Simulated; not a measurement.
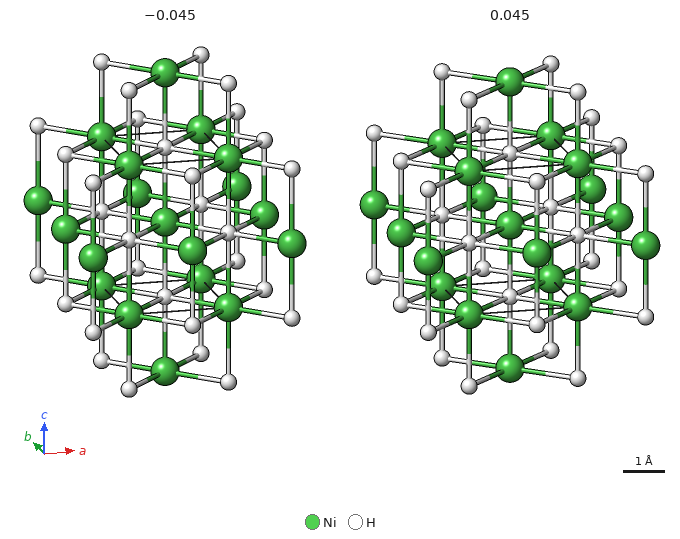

Solid NiH (set up in Fm-3m), under uniaxial strain along a (b, c relaxed, atoms fixed by symmetry), with energies (extrapolated to zero smearing) counted from the relaxed crystal, which is the row at zero; the cubic crystal is set up in a tetragonal cell with a = a(cubic)/√2 and c = a(cubic). The picture shows the first and the last member. Style: ball-and-stick. Shown: the cell of the calculation, slightly off an axis.

Computed with an electronic-structure code: DFT PBE, scalar-relativistic, plane waves, PAW. (plane-wave cutoff 420 eV; k-point mesh 16 × 16 × 12; occupations gaussian; smearing width 0.1 eV; no spin polarisation; force threshold 0.008 eV/Å)

| strain | energy (meV/atom) | a (Å) | b (Å) | c (Å) |
| --- | --- | --- | --- | --- |
| −0.045 | 9.55 | 2.513 | 2.660 | 3.798 |
| −0.03 | 3.96 | 2.553 | 2.650 | 3.773 |
| −0.015 | 0.91 | 2.592 | 2.641 | 3.749 |
| 0.0 | 0.00 | 2.632 | 2.632 | 3.722 |
| 0.015 | 0.78 | 2.671 | 2.624 | 3.696 |
| 0.03 | ? | ? | ? | ? |
| 0.045 | 6.20 | 2.750 | 2.610 | 3.642 |

> One row is withheld. What does the calculation give there?

A parabola through three neighbouring rows (0.0, 0.015, 0.045) gives, with Lagrange weights, (−0.3333)(0.00) + (1.0000)(0.78) + (0.3333)(6.20) = 2.85 meV/atom. The calculation gives 2.92 meV/atom (a = 2.711 Å, b = 2.617 Å, c = 3.669 Å). The estimate is 0.07 meV/atom too low. From the first member to the last: H–Ni 1.899 → 1.821 Å, H–Ni 1.830 → 1.896 Å.

The whole series:

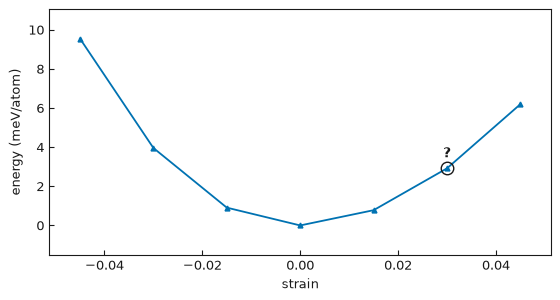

Wall time of the runs with 4 atoms in the input, where recorded: PBE single point, 7.6 s; PBE cell relaxation (6 runs), 36 to 46 s each. They ran on one thread (processor not recorded). The times give a sense of scale, and aren't a controlled comparison. The program was a development build.
